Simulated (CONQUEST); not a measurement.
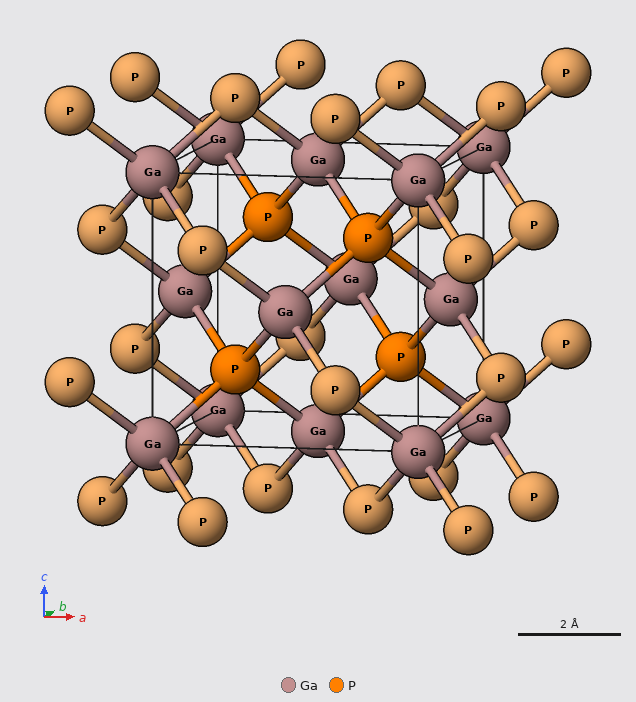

**Figure 1.** The structure as given in the input (ball-and-stick view of the cell 2 times as large as that of the calculation, set on its symmetry axes, seen slightly off an axis; neighbours outside the cell are drawn fainter). Near neighbours in the crystal (not all of them lie inside the picture): Ga has 4 P at 2.34 Å; P has 4 Ga at 2.34 Å.

**Single-point calculation at one volume of an equation of state of GaP**

GaP (F-43m, 4 atoms in the cell), computed with Kohn-Sham DFT of a periodic cell, PBE, PseudoDojo NC PBE, no spin polarisation (CONQUEST 1.3).

The structure derives from an entry of the Crystallography Open Database. It belongs to a series of runs on one base structure; here: volume scaled by 0.98.

## Input
```
IO.Title GaP
IO.Coordinates coords.dat
IO.FractionalAtomicCoords T
IO.Iprint 2
IO.Iprint_init 1
General.NumberOfSpecies 2
General.PseudopotentialType hamann
AtomMove.TypeOfRun static
AtomMove.FullStress T
Grid.PointsAlongX 36
Grid.PointsAlongY 36
Grid.PointsAlongZ 60
DM.SolutionMethod diagon
Diag.MPMesh T
Diag.GammaCentred T
Diag.MPMeshX 7
Diag.MPMeshY 7
Diag.MPMeshZ 5
Diag.kT 0.00183747
minE.SCTolerance 1e-6
SC.MaxIters 100
IO.AtomChargeOutput T
%block ChemicalSpeciesLabel
1 69.720 Ga
2 30.970 P
%endblock
```

Command:
```bash
Conquest
```

## What the program printed
```
Simulation cell dimensions:     7.2343 a0 x     7.2343 a0 x    10.2308 a0

      Atomic coordinates (a0)
         Atom         X         Y         Z  Species
            1    0.0000    0.0000    0.0000        1
            2    3.6171    3.6171    5.1154        1
            3    0.0000    3.6171    2.5577        2
            4    3.6171    0.0000    7.6731        2

         Monkhorst-Pack mesh:   7 x   7 x   5 gamma-centred
        This calculation includes non-local pseudopotentials,
         with a maximum core radius of      8.05697590

    Job title: GaP
    Job to be run: static calculation

    Ground state search:
      Support functions represented with PAO basis
      1:1 PAO to SF mapping
      Non-spin-polarised electrons
      Solving for the K matrix using diagonalisation
      Using Fermi-Dirac smearing

    Integration grid size:     36 x   36 x   60

    Integration grid spacing:  0.201 a0 x 0.201 a0 x 0.171 a0

    Number of species:  2
    --------------------------------------------------------
    |   #  mass (au)  Charge (e)  SF Rad (a0)  NSF  Label  |
    --------------------------------------------------------
    |   1     69.720      13.000        8.440    9  Ga     |
    |   2     30.970       5.000        7.033    4  P      |
    --------------------------------------------------------
          SCF tolerance:                 0.00000100
          SCF iterations:               100

    The functional used will be GGA PBE96

           radial cut-off to be used is taken to be max PAO cut-off radius for this species:    8.056976

           greatest ang. mom. for making density from PAOs:  2

           radial cut-off to be used is taken to be max PAO cut-off radius for this species:    6.725484

           greatest ang. mom. for making density from PAOs:  1
    Minimum blocs/proc is     1215. Maximum blocs/proc is     1215
    set_atom_dens: In set_atomic_density, electrons :      36.000000000000
 matrix_size & matrix_size_padH =           26          26

    Screened ion int: energy:    -132.315142942631 Ha

    new_SC_potl: Starting.  Tolerance:  0.10000E-05

    PulayMixSC: Starting Pulay mixing, A_up =  0.500 A_dn =  0.500
    PulayMixSC: Spin non-polarised calculation.
          Harris-Foulkes Energy            :      -166.747529877437273 Ha
          (TS=0 as O(N) or entropic contribution is negligible)
          DFT Total Energy                 :      -166.716361313506241 Ha
          Total number of electrons        :        35.999999999999417
    PulayMixSC: Pulay iteration     1 residual:              0.21308E-02
          Harris-Foulkes Energy            :      -166.731208799152284 Ha
          (TS=0 as O(N) or entropic contribution is negligible)
          DFT Total Energy                 :      -166.730754345531608 Ha
          Total number of electrons        :        36.000008202330442
    PulayMixSC: Pulay iteration     2 residual:              0.66442E-03
          Harris-Foulkes Energy            :      -166.730863332176739 Ha
          (TS=0 as O(N) or entropic contribution is negligible)
          DFT Total Energy                 :      -166.730789721622898 Ha
          Total number of electrons        :        36.000011684605710
    PulayMixSC: Pulay iteration     3 residual:              0.29227E-03
          Harris-Foulkes Energy            :      -166.730796331685326 Ha
          (TS=0 as O(N) or entropic contribution is negligible)
          DFT Total Energy                 :      -166.730796053365964 Ha
          Total number of electrons        :        36.000014205597637
    PulayMixSC: Pulay iteration     4 residual:              0.94212E-05
          Harris-Foulkes Energy            :      -166.730796073749843 Ha
          (TS=0 as O(N) or entropic contribution is negligible)
          DFT Total Energy                 :      -166.730796073471225 Ha
          Total number of electrons        :        36.000014080729535
    PulayMixSC: Pulay iteration     5 residual:              0.22277E-06
    PulayMixSC: Reached SCF tolerance of  0.22277E-06 after      5 iterations
      | Number of electrons      =        36.000014
      |* band energy as 2Tr[K.H] =       -20.999897720783693 Ha
      |  screened ion-ion energy =      -132.315142942630672 Ha
      |  Ha correction           =         1.118987010169235 Ha
      |  XC correction           =       -14.534737415544553 Ha
      |* Harris-Foulkes energy   =      -166.730796073749843 Ha
      |* DFT total energy        =      -166.730796073471225 Ha
      |  estimated accuracy      =        -0.000000000278618 Ha

    force: Forces on atoms (Ha/a0)
    force:  Atom   X              Y              Z
    force:     1   0.0000000000   0.0000000000   0.0000000000
    force:     2  -0.0000000000   0.0000000000  -0.0000000000
    force:     3  -0.0000000000   0.0000000000   0.0000000000
    force:     4   0.0000000000   0.0000000000   0.0000000000

    force: Maximum force :        0.00000000(Ha/a0) on atom         1 in z direction
    force: Force Residual:        0.00000000 Ha/a0
    force: Total stress:        -11.45250537     0.00000000     0.00000000 GPa
                             0.00000000   -11.45250537     0.00000000
                             0.00000000     0.00000000   -11.14080474
    force: Average pressure:     11.34860516 GPa

    force: Finished force
    get_E_and_F: Change in energy during last step of electronic optimisation:  0.25794E-06

    BIBLIOGRAPHY: Please consider citing the following references in the conquest.bib file

    CONQUEST:         Bowler2002pt, Miyazaki2004, Nakata2020
    Basis:            Bowler2019
    DM:               Bowler:2006xr
    Pseudopotentials: Hamann2013, Bowler2019
    XC functional:    Perdew1996
```

## File coords.dat
```
    7.2342842946     0.0000000000     0.0000000000
    0.0000000000     7.2342842946     0.0000000000
    0.0000000000     0.0000000000    10.2308229632
4
  0.0000000000   0.0000000000   0.0000000000 1 T T T
  0.5000000000   0.5000000000   0.5000000000 1 T T T
  0.0000000000   0.5000000000   0.2500000000 2 T T T
  0.5000000000   0.0000000000   0.7500000000 2 T T T
```

## Summary

```tsv
quantity	value
outcome	converged
space group (tolerance 0.01 Å)	F-43m (216)
electrons treated	36
free energy	−4536.9761 eV
Fermi energy	−3.670 eV
gap on the k-point mesh	2.33 eV
pressure	11.35 GPa
largest force (length of the vector)	under 0.001 eV/Å
hardware	1 thread of Intel Xeon (Sapphire Rapids), 16 GiB of memory available, shared host
wall time	15 s
peak memory	0.34 GiB
```

## Notes

Points of doubt noted for this run: small atomic basis. The cell is under a pressure of 11.3 GPa at this level, so it is not at its volume of zero pressure.
